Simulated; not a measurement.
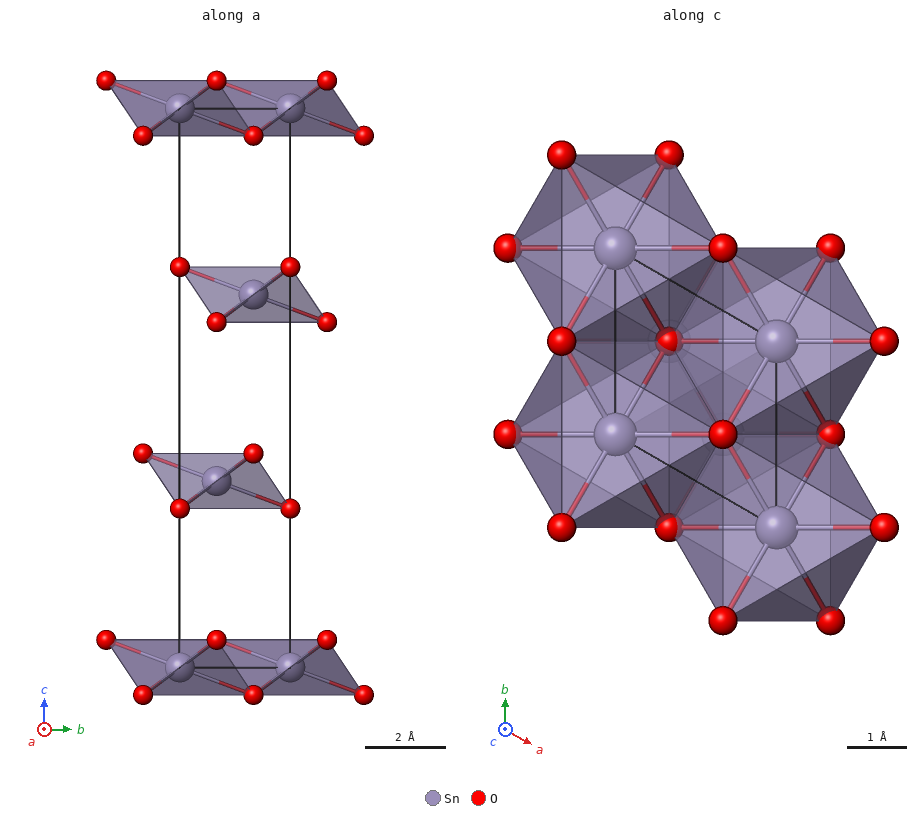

The figure gives a polyhedral picture of the atoms, viewed along the a axis and along the c axis. Thin lines show the conventional unit cell, with boundary atoms drawn in all their periodic places. Some atoms of the next cells are drawn as well.

SnO$_{2}$, space group R-3m (No. 166), a = 3.20 Å, b = 3.20 Å, c = 14.05 Å, α = 90.00°, β = 90.00°, γ = 120.00°.

All computed values are from DFT PBE, scalar-relativistic, plane waves, PAW. Settings: wavefunction cutoff 420 eV, k-points about 0.19 Å⁻¹ apart, Gaussian smearing of 0.02 eV, no spin polarisation.

### Is it conducting or gapped at this level?

A semiconductor at this level, with a gap of 2.48 eV on the k-mesh (the true edges may lie between mesh points, so the gap can be somewhat smaller).

### Which way would the volume go on relaxing?

The computed pressure is 40.6 GPa (compressed: it would expand). The stress isn't hydrostatic: its largest component is 47.2 GPa in size.

The model was built from a structure listed in the Materials Project. The cell was then strained or its atoms displaced on purpose. An electronic-structure calculation with the program was run on it.

At this level of theory the cell isn't at rest (compressed, at 41 GPa and forces up to 5.3 eV/Å), so its distances can differ from those at equilibrium, the more so the softer the solid.

The PBE single point behind this (3 atoms in its input) took 5.8 s of wall time on one thread (processor not recorded). The program was a development build.
